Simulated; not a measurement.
# SnSe$_{2}$: one change and its effect

System: SnSe$_{2}$ (12 atoms in the cell).
Method of the first run: DFT PBE, scalar-relativistic, plane waves, PAW, no spin polarisation.

The structure derives from an entry of the Crystallography Open Database. Text and figures count atoms from 1; the logs count them from 0 in places.

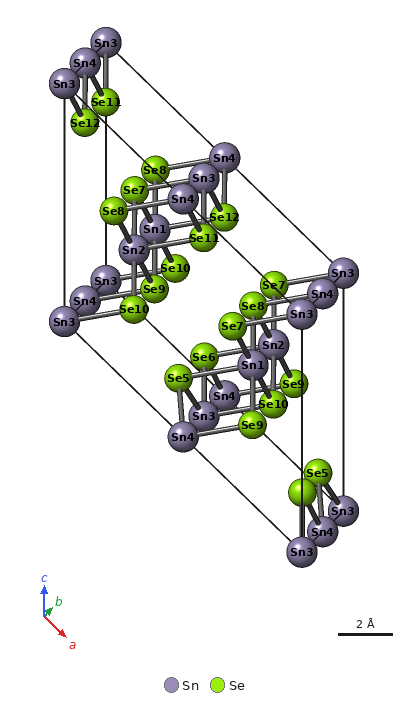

Figure 1. The input geometry (ball-and-stick view of the cell 2 times as large as that of the calculation, set on its symmetry axes, seen slightly off an axis; atoms are numbered from 1 in the order of the input). An atom can appear more than once, as a periodic image. Near neighbours in the periodic cell (some may lie outside the picture): Sn has 6 Se at 2.68 to 2.88 Å; Se has 3 Sn at 2.68 to 2.88 Å.

### Input, the first run
```yaml
crystal:
  lattice:
    - [3.8109987816, 0.0, -6.137]
    - [3.8109987816, 0.0, 6.137]
    - [-3.8109987816, -6.6008435173, 0.0]
  atoms:
    - { symbol: Sn, position: [0.0, 0.0, 0.5] }
    - { symbol: Sn, position: [0.5, 0.5, 0.5] }
    - { symbol: Sn, position: [0.0, 0.0, 0.0] }
    - { symbol: Sn, position: [0.5, 0.5, 0.0] }
    - { symbol: Se, position: [0.6865864734, 0.9552266391, 0.1418131125] }
    - { symbol: Se, position: [0.2083333334, 0.4583333334, 0.1666666667] }
    - { symbol: Se, position: [0.7083333334, 0.9583333334, 0.6666666667] }
    - { symbol: Se, position: [0.2083333334, 0.4583333334, 0.6666666667] }
    - { symbol: Se, position: [0.7916666667, 0.5416666667, 0.3333333333] }
    - { symbol: Se, position: [0.2916666666, 0.0416666667, 0.3333333333] }
    - { symbol: Se, position: [0.7916666667, 0.5416666667, 0.8333333333] }
    - { symbol: Se, position: [0.2916666666, 0.0416666667, 0.8333333333] }
basis:
  ecutwfc: 420
kpoints:
  mp_grid: { grid: [6, 6, 6] }
hamiltonian:
  xc: pbe
scf:
  occupations: { method: gaussian, width: 0.05 }
output:
  forces: true
  stress: true
  eigenvalues: true
  write_density: true
  write_potential: true
  elf: true
  volumetric_format: npy
```

Command:
```bash
dft run input.yaml --threads 2 --pin off --max-ram 5120MiB --backend cpu --events-out ev --progress --plain --runs-dir out
```

Hardware: 2 threads of Intel Xeon @ 2.70GHz, 189 GiB of memory available, shared host.

### Output, shortened to warnings, some set-up lines, iterations and results (the first run)
```
Basis set: ecut = 420 eV, 5991 PW (Γ), exchange–correlation on 100×100×108 points (8 copies of the dense FFT grid, shifted against one another)
Symmetry: 2 space group operations
k-points: 68 of 216 (time reversal used)
Initial density: superposition of atomic densities (neutral atoms: chi_scale 0, normalization atom), corrected by the library's trained network
[...]
SCF iter   1: F=—  HF=-67853.113191 eV  |F-HF|=—  |Δ(HF+E_count)|=         —  Δρ=1.51e-3  dr2=9.53e-3  ethr=1.77e-3  ⟨swp⟩=6.0  Hψ=27900  notcnv=0  defer=90
SCF iter   2: F=—  HF=-67853.108288 eV  |F-HF|=—  |Δ(HF+E_count)|=   4.90e-3  Δρ=7.26e-4  dr2=1.13e-3  ethr=5.18e-6  ⟨swp⟩=2.0  Hψ=14884  notcnv=0  defer=484
SCF iter   3: F=—  HF=-67853.108688 eV  |F-HF|=—  |Δ(HF+E_count)|=   4.00e-4  Δρ=3.04e-4  dr2=1.51e-4  ethr=6.15e-7  ⟨swp⟩=2.0  Hψ=12106  notcnv=0  defer=484
SCF iter   4: F=—  HF=-67853.108778 eV  |F-HF|=—  |Δ(HF+E_count)|=   9.00e-5  Δρ=1.09e-4  dr2=2.21e-5  ethr=8.20e-8  ⟨swp⟩=2.0  Hψ=12106  notcnv=0  defer=484
SCF iter   5: F=—  HF=-67853.108755 eV  |F-HF|=—  |Δ(HF+E_count)|=   2.26e-5  Δρ=2.05e-5  dr2=1.76e-6  ethr=1.20e-8  ⟨swp⟩=2.0  Hψ=8706  notcnv=0  defer=484
SCF iter   6: F=—  HF=-67853.108756 eV  |F-HF|=—  |Δ(HF+E_count)|=   9.11e-7  Δρ=9.39e-6  dr2=4.99e-7  ethr=9.54e-10  ⟨swp⟩=2.0  Hψ=12106  notcnv=0  defer=484
SCF iter   7: F=-67853.108756 eV  HF=-67853.108756 eV  |F-HF|=2.34e-9  |Δ(HF+E_count)|=   1.78e-7  Δρ=3.63e-6  dr2=6.54e-8  ethr=5.43e-11  ⟨swp⟩=12.8  Hψ=60473  notcnv=0
SCF 1 converged in 7 iterations: F = -67853.108756 eV  dr2 = 6.54e-8
SCF converged after 7 iterations
Free energy (F): -67853.108756 eV
Harris-Foulkes:  -67853.108756 eV  (|F-HF|=2.34e-9)
Internal energy: -67853.108756 eV  (E = F + TS)
E sigma→0 (E₀):  -67853.108756 eV
Fermi energy:    8.472091 eV
--- Per-component energies (eV) ---
  E_band       = -3429.959937
  E_kinetic    = 1704.781682
  E_local      = -24233.608247  (includes V_loc(G=0)·N_el)
  E_nonlocal   = -4889.807452
  E_hartree    = 12428.101731
  E_xc         = -2361.382002
  E_vxc        = -1168.120738  (∫ρ·V_xc dr)
  E_paw        = -31855.116088  (= ΣΔE_a)
  E_vpaw       = 300.600076  (= ΣTr[D̂ρ^β])
  E_aug_tail   = -0.004869  (compensation charges beyond the density's cutoff)
  E_ewald      = -18646.073512
  E_smearing   = -0.000000  (= −TS)
  E_closure    = -0.000000  (closes the sum)
  Σ components = -67853.108756   (vs F -67853.108756, Δ=0.00e0)
--- Forces (eV/Å), atoms counted from 1 ---
  atom   1  Sn     0.00000000     0.30772681     0.41164626
  atom   2  Sn     0.00000000    -0.05442412     0.08840107
  atom   3  Sn    -0.10188552     0.00264768     0.12698718
  atom   4  Sn     0.10188552     0.00264768     0.12698718
  atom   5  Se    -0.00000000    -0.67912541    -0.07116322
  atom   6  Se     0.00000000    -0.01453947     0.69726615
  atom   7  Se     0.10612051     0.14615697     0.68018712
  atom   8  Se    -0.10612051     0.14615697     0.68018712
  atom   9  Se     0.09468205     0.03388135    -0.65161379
  atom  10  Se    -0.09468205     0.03388135    -0.65161379
  atom  11  Se    -0.00000000    -0.00319440    -0.76857618
  atom  12  Se    -0.00000000     0.07818517    -0.66869844
  max |Σ_I F_I| component: 3.33e-6 eV/Å
--- Stress (GPa, compression-positive) ---
        4.557001       0.000000       0.000000
        0.000000       4.498506      -0.333735
        0.000000      -0.333735       5.456716
  P = ⅓ Tr σ = 4.8374 GPa (48.374 kbar)
```

The input of the second run differs as follows (lines with − go, lines with + come):
```diff
-    - { symbol: Se, position: [0.6865864734, 0.9552266391, 0.1418131125] }
+    - { symbol: Se, position: [0.7246434783, 0.9606633541, 0.1853068323] }
```

What does this change do to the results?

With the same functional and potentials, the second run lies 10.2 meV per atom higher. The gap on the mesh goes from 0.61 to 0.67 eV. The pressure goes from 4.84 to 5.81 GPa. The largest force goes from 0.769 to 1.866 eV/Å. The number of SCF iterations is the same.

### Output, shortened to warnings, some set-up lines, iterations and results (the second run)
```
Basis set: ecut = 420 eV, 5991 PW (Γ), exchange–correlation on 100×100×108 points (8 copies of the dense FFT grid, shifted against one another)
Symmetry: 2 space group operations
k-points: 68 of 216 (time reversal used)
Initial density: superposition of atomic densities (neutral atoms: chi_scale 0, normalization atom), corrected by the library's trained network
[...]
SCF iter   1: F=—  HF=-67852.991050 eV  |F-HF|=—  |Δ(HF+E_count)|=         —  Δρ=1.50e-3  dr2=9.53e-3  ethr=1.77e-3  ⟨swp⟩=6.0  Hψ=27913  notcnv=0  defer=117
SCF iter   2: F=—  HF=-67852.985886 eV  |F-HF|=—  |Δ(HF+E_count)|=   5.16e-3  Δρ=7.30e-4  dr2=1.17e-3  ethr=5.18e-6  ⟨swp⟩=2.0  Hψ=14977  notcnv=0  defer=508
SCF iter   3: F=—  HF=-67852.986290 eV  |F-HF|=—  |Δ(HF+E_count)|=   4.04e-4  Δρ=2.94e-4  dr2=1.35e-4  ethr=6.36e-7  ⟨swp⟩=2.0  Hψ=12787  notcnv=0  defer=508
SCF iter   4: F=—  HF=-67852.986365 eV  |F-HF|=—  |Δ(HF+E_count)|=   7.53e-5  Δρ=1.08e-4  dr2=2.14e-5  ethr=7.36e-8  ⟨swp⟩=2.0  Hψ=12379  notcnv=0  defer=508
SCF iter   5: F=—  HF=-67852.986340 eV  |F-HF|=—  |Δ(HF+E_count)|=   2.54e-5  Δρ=2.02e-5  dr2=1.66e-6  ethr=1.16e-8  ⟨swp⟩=2.0  Hψ=8707  notcnv=0  defer=508
SCF iter   6: F=—  HF=-67852.986341 eV  |F-HF|=—  |Δ(HF+E_count)|=   8.66e-7  Δρ=9.38e-6  dr2=4.52e-7  ethr=9.01e-10  ⟨swp⟩=2.0  Hψ=11903  notcnv=0  defer=508
SCF iter   7: F=-67852.986341 eV  HF=-67852.986341 eV  |F-HF|=4.13e-9  |Δ(HF+E_count)|=   1.66e-7  Δρ=3.38e-6  dr2=5.39e-8  ethr=5.43e-11  ⟨swp⟩=13.0  Hψ=60402  notcnv=0
SCF 1 converged in 7 iterations: F = -67852.986341 eV  dr2 = 5.39e-8
SCF converged after 7 iterations
Free energy (F): -67852.986341 eV
Harris-Foulkes:  -67852.986341 eV  (|F-HF|=4.13e-9)
Internal energy: -67852.986341 eV  (E = F + TS)
E sigma→0 (E₀):  -67852.986341 eV
Fermi energy:    8.478199 eV
--- Per-component energies (eV) ---
  E_band       = -3432.243811
  E_kinetic    = 1707.546065
  E_local      = -24461.274926  (includes V_loc(G=0)·N_el)
  E_nonlocal   = -4889.998614
  E_hartree    = 12540.219808
  E_xc         = -2362.372511
  E_vxc        = -1169.482520  (∫ρ·V_xc dr)
  E_paw        = -31855.303304  (= ΣΔE_a)
  E_vpaw       = 300.533421  (= ΣTr[D̂ρ^β])
  E_aug_tail   = -0.004870  (compensation charges beyond the density's cutoff)
  E_ewald      = -18531.797991
  E_smearing   = -0.000000  (= −TS)
  E_closure    = -0.000000  (closes the sum)
  Σ components = -67852.986341   (vs F -67852.986341, Δ=0.00e0)
--- Forces (eV/Å), atoms counted from 1 ---
  atom   1  Sn    -0.00000000    -0.65735318    -0.62304925
  atom   2  Sn    -0.00000000     0.04782218    -0.06934252
  atom   3  Sn     0.06532645    -0.01817531    -0.07518396
  atom   4  Sn    -0.06532645    -0.01817531    -0.07518396
  atom   5  Se     0.00000000     0.95934332     1.60035760
  atom   6  Se     0.00000000     0.01517412     0.74066882
  atom   7  Se    -0.08385727    -0.11646995     0.75522646
  atom   8  Se     0.08385727    -0.11646995     0.75522646
  atom   9  Se    -0.09664497    -0.02483068    -0.79893004
  atom  10  Se     0.09664497    -0.02483068    -0.79893004
  atom  11  Se    -0.00000000    -0.01096244    -0.67260233
  atom  12  Se    -0.00000000    -0.03507556    -0.73824446
  max |Σ_I F_I| component: 1.28e-5 eV/Å
--- Stress (GPa, compression-positive) ---
        5.072051       0.000000       0.000000
        0.000000       5.453519       0.556687
        0.000000       0.556687       6.910021
  P = ⅓ Tr σ = 5.8119 GPa (58.119 kbar)
```

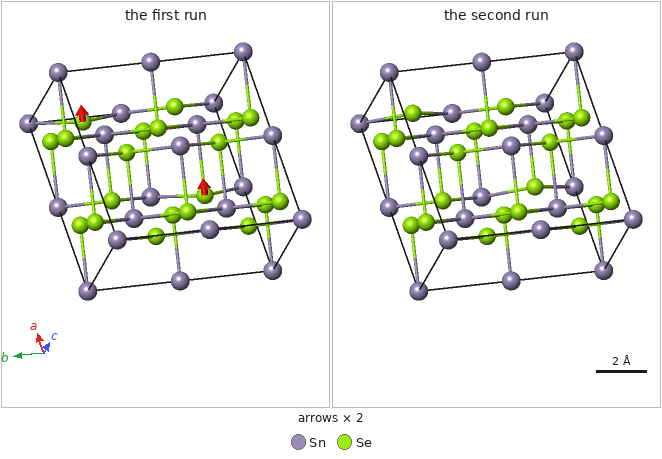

Figure 2. The two input geometries at one scale (ball-and-stick view of the cell 2 times as large as that of the calculation, set on its symmetry axes, seen at an oblique angle). The red arrows on the first give the shifts of the atoms relative to the cell, magnified 2 times. A Se atom moves most: 0.35 Å. Sn stays in place. The cell doesn't change. Among the contacts that change: Se–Sn 2.882 → 2.532 Å.

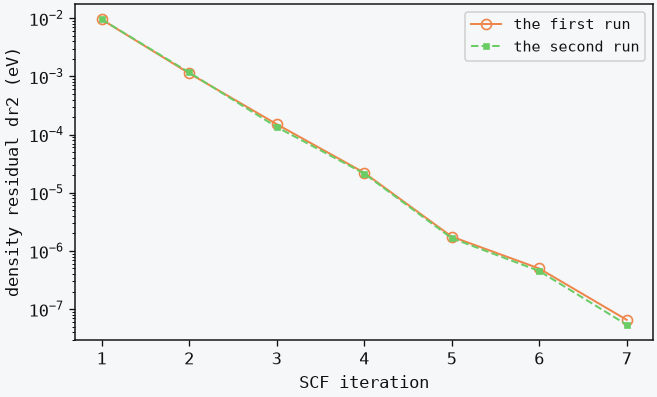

Figure 3. Convergence of the two runs: density residual dr2 against the SCF iteration. The first run takes 7 iterations in all, and the second run takes 7.

### The two runs side by side

| quantity | the first run | the second run |
| --- | --- | --- |
| outcome | converged | converged |
| free energy per atom (eV) | −5654.4257 | −5654.4155 |
| gap on the mesh (eV) | 0.61 | 0.67 |
| pressure (GPa) | 4.84 | 5.81 |
| largest force (eV/Å) | 0.769 | 1.866 |
| SCF iterations | 7 | 7 |
| irreducible k-points | 68 | 68 |
| plane waves at Γ | 5991 | 5991 |
| wall time (shared host) | 2.4 min | 2.7 min |

For the second run: The cell is under a pressure of 5.8 GPa at this level, so it is not at its volume of zero pressure.
